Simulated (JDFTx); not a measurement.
**Single-point calculation at one volume of an equation of state, with input and output: C**

- system: C (Fd-3m, 2 atoms in the cell)
- method: Kohn-Sham DFT of a periodic cell, PBEsol, PseudoDojo-SR-PBEsol-0.4.1-standard, no spin polarisation (JDFTx 1.7.0 (patched build))

The structure derives from an entry of the Crystallography Open Database. It belongs to a series of runs on one base structure; here: volume scaled by 1.02.

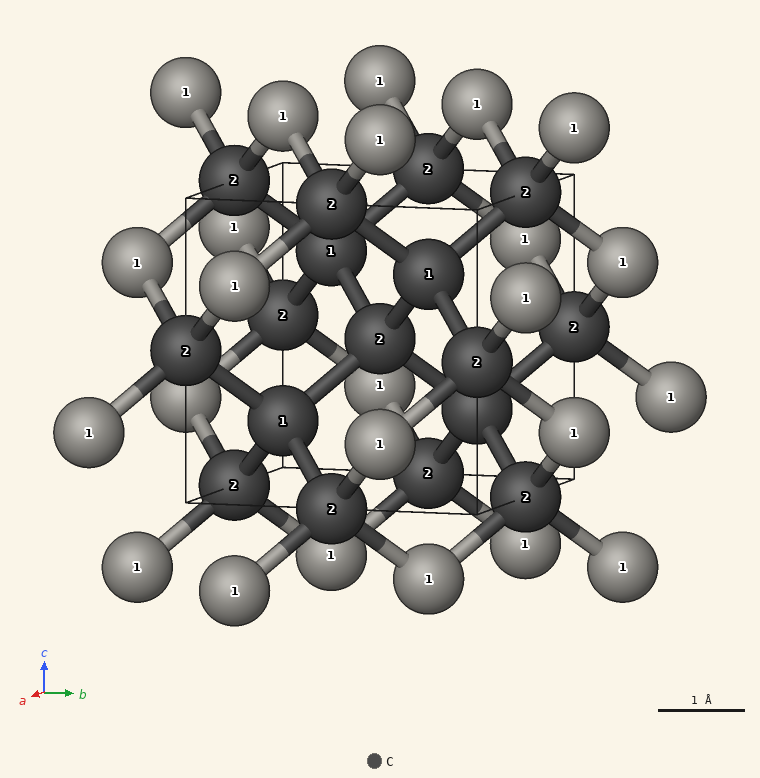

Figure 1. The structure as given in the input (ball-and-stick view of the cell 4 times as large as that of the calculation, set on its symmetry axes, seen slightly off an axis; neighbours outside the cell are drawn fainter; atoms are numbered from 1 in the order of the input).

Summary:

| quantity | value |
| --- | --- |
| outcome | converged |
| space group (tolerance 0.01 Å) | Fd-3m (227) |
| electrons treated | 8 |
| free energy | −311.1316 eV |
| gap on the k-point mesh | 4.01 eV |
| pressure | −11.69 GPa |
| largest force (length of the vector) | under 0.001 eV/Å |
| hardware | 1 thread of AMD EPYC (Zen 5), 16 GiB of memory available, shared host |
| wall time | 11 s |
| peak memory | 0.07 GiB |

Remarks:

The cell is under a tension of 11.7 GPa at this level, so it is not at its volume of zero pressure.

Input:
```
lattice \
    0.0000000000     3.3923999456     3.3923999456 \
    3.3923999456     0.0000000000     3.3923999456 \
    3.3923999456     3.3923999456     0.0000000000
coords-type Cartesian
ion C      5.0885999185     5.0885999185     5.0885999185 1
ion C      3.3923999456     3.3923999456     3.3923999456 1

ion-species pseudo/C.upf
elec-cutoff 41 328
elec-ex-corr gga-PBEsol
kpoint-folding 13 13 13
elec-smearing Fermi 0.0018374661
elec-n-bands 9
electronic-SCF nIterations 100 energyDiffThreshold 1e-09
electronic-minimize nIterations 30 energyDiffThreshold 1e-7
forces-output-coords Cartesian

dump-name run.$VAR
dump End Ecomponents EigStats BandEigs Kpoints Forces Stress
```

Launched with:
```bash
jdftx -c 1 -i C.in -o C.out
```

The program's output:
```
*************** JDFTx 1.7.0 (patched build) ***************

Input parsed successfully to the following command list (including defaults):
[... the input with its defaults ...]

---------- Setting up symmetries ----------

Found 48 point-group symmetries of the bravais lattice
Found 48 space-group symmetries with basis
Applied RMS atom displacement 8.66028e-11 bohrs to make symmetries exact.

---------- Initializing the Grid ----------
R =
[            0       3.3924       3.3924  ]
[       3.3924            0       3.3924  ]
[       3.3924       3.3924            0  ]
unit cell volume = 78.082
G =
[  -0.926068   0.926068   0.926068  ]
[   0.926068  -0.926068   0.926068  ]
[   0.926068   0.926068  -0.926068  ]
Minimum fftbox size, Smin = [  40  40  40  ]
Chosen fftbox size, S = [  40  40  40  ]

---------- Initializing tighter grid for wavefunction operations ----------
R =
[            0       3.3924       3.3924  ]
[       3.3924            0       3.3924  ]
[       3.3924       3.3924            0  ]
unit cell volume = 78.082
G =
[  -0.926068   0.926068   0.926068  ]
[   0.926068  -0.926068   0.926068  ]
[   0.926068   0.926068  -0.926068  ]
Minimum fftbox size, Smin = [  28  28  28  ]
Chosen fftbox size, S = [  28  28  28  ]

---------- Exchange Correlation functional ----------
Initalized PBEsol GGA exchange.
Initalized PBEsol GGA correlation.

---------- Setting up pseudopotentials ----------
Width of ionic core gaussian charges (only for fluid interactions / plotting) set to 0

Reading pseudopotential file 'pseudo/C.upf':
  'C' pseudopotential, 'PBESOL' functional
  Generated using ONCVPSP code by D. R. Hamann
  4 valence electrons, 2 orbitals, 4 projectors, 1001 radial grid points, with lMax = 1
    2S    l: 0   occupation:  2.0   eigenvalue: -0.501565
    2P    l: 1   occupation:  2.0   eigenvalue: -0.192331
  Core radius for overlap checks: 1.21 bohrs.

Initialized 1 species with 2 total atoms.

Folded 1 k-points by 13x13x13 to 2197 k-points.

---------- Setting up k-points, bands, fillings ----------
Reduced to 84 k-points under symmetry.
Computing the number of bands and number of electrons
Calculating initial fillings.
nElectrons:   8.000000   nBands: 9   nStates: 84

----- Setting up reduced wavefunction bases (one per k-point) -----
average nbasis = 978.823 , ideal nbasis = 979.086

---------- Setting up ewald sum ----------
Optimum gaussian width for ewald sums = 1.540769 bohr.
Real space sum over 1331 unit cells with max indices [  5  5  5  ]
Reciprocal space sum over 2197 terms with max indices [  6  6  6  ]

---------- Allocating electronic variables ----------
Initializing wave functions:  linear combination of atomic orbitals
Note: number of bands (9) exceeds available atomic orbitals (8)
C pseudo-atom occupations:   s ( 2 )  p ( 2 )
	FillingsUpdate:  mu: +0.629066026  nElectrons: 8.000000
LCAOMinimize: Iter:   0  F: -11.3821600111324273  |grad|_K:  4.465e-04  alpha:  1.000e+00
	FillingsUpdate:  mu: +0.627220160  nElectrons: 8.000000
LCAOMinimize: Iter:   1  F: -11.3827980970274876  |grad|_K:  3.754e-06  alpha:  9.398e-01  linmin:  4.632e-01  cgtest: -9.172e-01
	FillingsUpdate:  mu: +0.627220035  nElectrons: 8.000000
LCAOMinimize: Iter:   2  F: -11.3827981029428802  |grad|_K:  3.515e-06  alpha:  8.863e-01  linmin:  8.176e-06  cgtest:  9.363e-01
	FillingsUpdate:  mu: +0.627234407  nElectrons: 8.000000
LCAOMinimize: Iter:   3  F: -11.3827981420996007  |grad|_K:  3.287e-10  alpha:  9.313e-01  linmin: -2.944e-01  cgtest:  6.678e-01
LCAOMinimize: Encountered beta<0, resetting CG.
LCAOMinimize: Converged (|Delta F|<1.000000e-06 for 2 iters).

-------- Electronic minimization -----------
Will mix electronic density at each iteration.
	FillingsUpdate:  mu: +0.627234407  nElectrons: 8.000000
	FillingsUpdate:  mu: +0.569386128  nElectrons: 8.000000
SCF: Cycle:  0   F: -11.433158126758356   dF: -5.036e-02   |Residual|: 6.130e-02   |deigs|: 1.720e-01
	FillingsUpdate:  mu: +0.572959364  nElectrons: 8.000000
SCF: Cycle:  1   F: -11.433705446751027   dF: -5.473e-04   |Residual|: 3.030e-02   |deigs|: 6.596e-03
	FillingsUpdate:  mu: +0.576851166  nElectrons: 8.000000
SCF: Cycle:  2   F: -11.433875803113001   dF: -1.704e-04   |Residual|: 2.961e-03   |deigs|: 6.183e-03
	FillingsUpdate:  mu: +0.576787466  nElectrons: 8.000000
SCF: Cycle:  3   F: -11.433876515652237   dF: -7.125e-07   |Residual|: 9.627e-04   |deigs|: 4.629e-04
	FillingsUpdate:  mu: +0.576922672  nElectrons: 8.000000
SCF: Cycle:  4   F: -11.433876647027711   dF: -1.314e-07   |Residual|: 1.192e-04   |deigs|: 1.676e-04
	FillingsUpdate:  mu: +0.576940566  nElectrons: 8.000000
SCF: Cycle:  5   F: -11.433876655915766   dF: -8.888e-09   |Residual|: 5.223e-05   |deigs|: 5.120e-05
	FillingsUpdate:  mu: +0.576941786  nElectrons: 8.000000
SCF: Cycle:  6   F: -11.433876658084857   dF: -2.169e-09   |Residual|: 7.222e-06   |deigs|: 3.069e-04
	FillingsUpdate:  mu: +0.576941081  nElectrons: 8.000000
SCF: Cycle:  7   F: -11.433876658277311   dF: -1.925e-10   |Residual|: 2.033e-06   |deigs|: 2.466e-04
	FillingsUpdate:  mu: +0.576941057  nElectrons: 8.000000
SCF: Cycle:  8   F: -11.433876658327058   dF: -4.975e-11   |Residual|: 1.153e-06   |deigs|: 1.338e-04
SCF: Converged (|Delta E|<1.000000e-09 for 2 iters).

Setting wave functions to eigenvectors of Hamiltonian

# Stress tensor in Cartesian coordinates [Eh/a0^3]:
[  0.000397258            0            0  ]
[            0  0.000397258            0  ]
[            0            0  0.000397258  ]

# Ionic positions in cartesian coordinates:
ion C   5.088599918450000   5.088599918450000   5.088599918450000 1
ion C   3.392399945650000   3.392399945650000   3.392399945650000 1

# Forces in Cartesian coordinates:
force C   0.000000000000000  -0.000000000000000   0.000000000000000 1
force C   0.000000000000000  -0.000000000000000  -0.000000000000000 1

# Energy components:
   Eewald =      -12.7032145514060186
       EH =        0.9577653216972869
     Eloc =       -3.7821770991236159
      Enl =       -0.5697831908522476
      Exc =       -4.2907646853334889
 Exc_core =        0.5742045863476776
       KE =        8.3800929603433527
-------------------------------------
     Etot =      -11.4338766583270566
       TS =        0.0000000000000014
-------------------------------------
        F =      -11.4338766583270584

IonicMinimize: Iter:   0  F: -11.433876658327058  |grad|_K:  9.250e-36
IonicMinimize: Converged (|grad|_K<1.000000e-04).

#--- Lowdin population analysis ---
# oxidation-state C +0.014 +0.014

Dumping 'run.eigStats' ...
	eMin: -0.304370 at state 0 ( [ +0.000000 +0.000000 +0.000000 ] spin 0 )
	HOMO: +0.477825 at state 0 ( [ +0.000000 +0.000000 +0.000000 ] spin 0 )
	mu  : +0.576941
	LUMO: +0.625117 at state 43 ( [ +0.000000 +0.384615 +0.384615 ] spin 0 )
	eMax: +1.300728 at state 47 ( [ +0.000000 +0.461538 +0.461538 ] spin 0 )
	HOMO-LUMO gap: +0.147292
	Optical gap  : +0.202438 at state 0 ( [ +0.000000 +0.000000 +0.000000 ] spin 0 )
Done!
```
